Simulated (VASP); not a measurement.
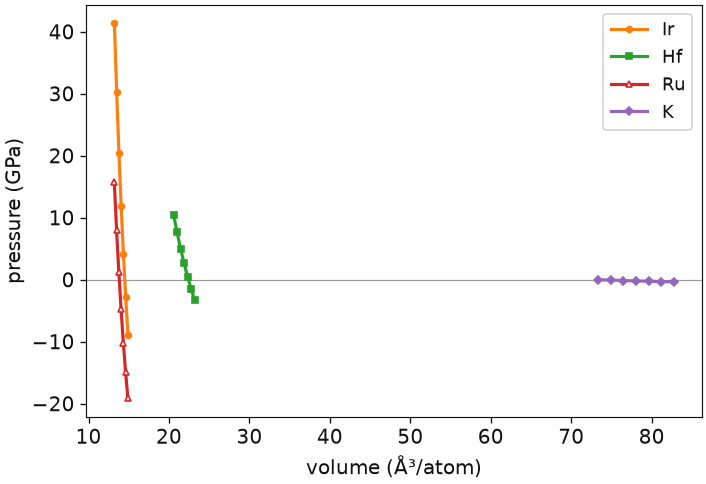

How it was computed, with VASP 6.6.1: plane-wave DFT, no spin polarisation; energies at scaled volumes of the given cell, shape and fractions fixed, counted from the fit's minimum, third-order Birch-Murnaghan fit. Level: PBE.

occupations Fermi–Dirac; smearing width 0.05 eV; potentials VASP PAW PBE potentials, recommended; wave cutoff 520 eV.

Caption: Pressure against volume, with one curve for each element, for Hf, Ir, K and Ru (all in space group Fm-3m (No. 225)).

Settings that differ: Ir: k mesh 12×12×12; Hf: k mesh 10×10×10; Ru: k mesh 12×12×12; K: k mesh 7×7×7.

The fitted equilibrium volumes, smallest first, are Ru 13.825, Ir 14.506, Hf 22.422, K 73.689 Å³/atom. The fitted bulk moduli, smallest first, are K 3.6, Hf 103.0, Ru 307.7, Ir 350.5 GPa. For Ir, the pressure falls from 41.34 GPa at volume 13.22 Å³/atom to −8.89 GPa at 14.90 Å³/atom, and changes sign near 14.51 Å³/atom. For Hf, the pressure falls from 10.51 GPa at volume 20.57 Å³/atom to −3.29 GPa at 23.20 Å³/atom, and changes sign near 22.42 Å³/atom. For Ru, the pressure falls from 15.74 GPa at volume 13.20 Å³/atom to −19.11 GPa at 14.89 Å³/atom, and changes sign near 13.82 Å³/atom.

Wall times: PBE single point (4 runs), 6.1 to 9.6 s each; PBE equation of state (28 runs), 7.7 to 80 s each. They ran on one MPI rank of various AMD EPYC and Intel Xeon processors. Launch command: `mpirun -np 1 vasp_std > vasp.out`. This isn't a like-for-like benchmark. The hosts were shared with other jobs.
